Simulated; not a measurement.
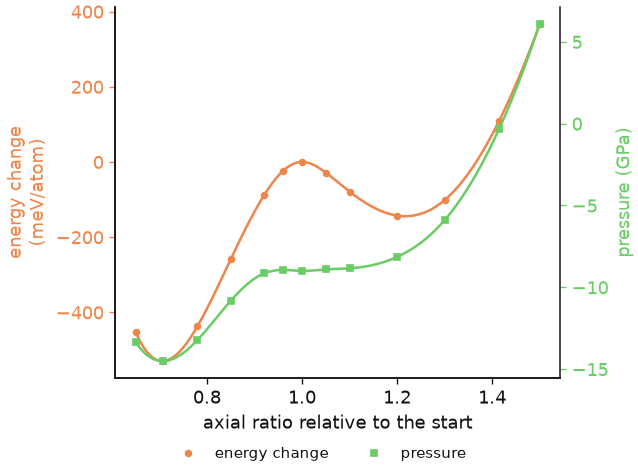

The figure shows the energy change and pressure against relative axial ratio for W, space group Fm-3m (No. 225).

Structure:
```
CELL_PARAMETERS angstrom
0.00000 2.03000 2.03000
2.03000 0.00000 2.03000
2.03000 2.03000 0.00000
ATOMIC_POSITIONS crystal
W 0.00000 0.00000 0.00000
```

How it was computed, with an electronic-structure code: deformation of a crystal at fixed volume, lengths along the axis scaled against those across it, fractional coordinates fixed, by plane-wave density functional theory with PAW datasets, free energies less that of the undisturbed cell, pressure positive in compression; scalar-relativistic. Level: r2SCAN, no spin polarisation.

wave cutoff 500 eV; k mesh 22×22×22; occupations Gaussian; smearing width 0.15 eV; k shift (0, 0, 0) (mesh steps); start as given; path tetragonal; axis direction (0, 0, 1) (Cartesian unit vector).

> Where does the curve of the energy change have its lowest point?

The lowest computed point is at relative axial ratio 0.707 (−530 meV/atom); there is a further local minimum at 1.200 (−143 meV/atom); the curve passes over a maximum at 1.000 (0 meV/atom).

> Read off the course of the pressure.

It goes from −13.4 GPa at relative axial ratio 0.650 to 6.1 GPa at 1.500, not monotonically, with a low of −14.5 GPa at 0.707, and changes sign near 1.42.

Caveats: reference crystal is not relaxed.

Time and hardware: 13 of the runs behind this (r2SCAN single point) needed 9.8 to 30 s of wall time each (median 22 s), on one thread of AMD EPYC (Zen 3). Launch command: `dft run input.yaml --threads 1 --pin off --max-ram 2560MiB --backend cpu --events-out ev --progress --plain --runs-dir out`. The hosts were shared with other jobs. The program was a development build.
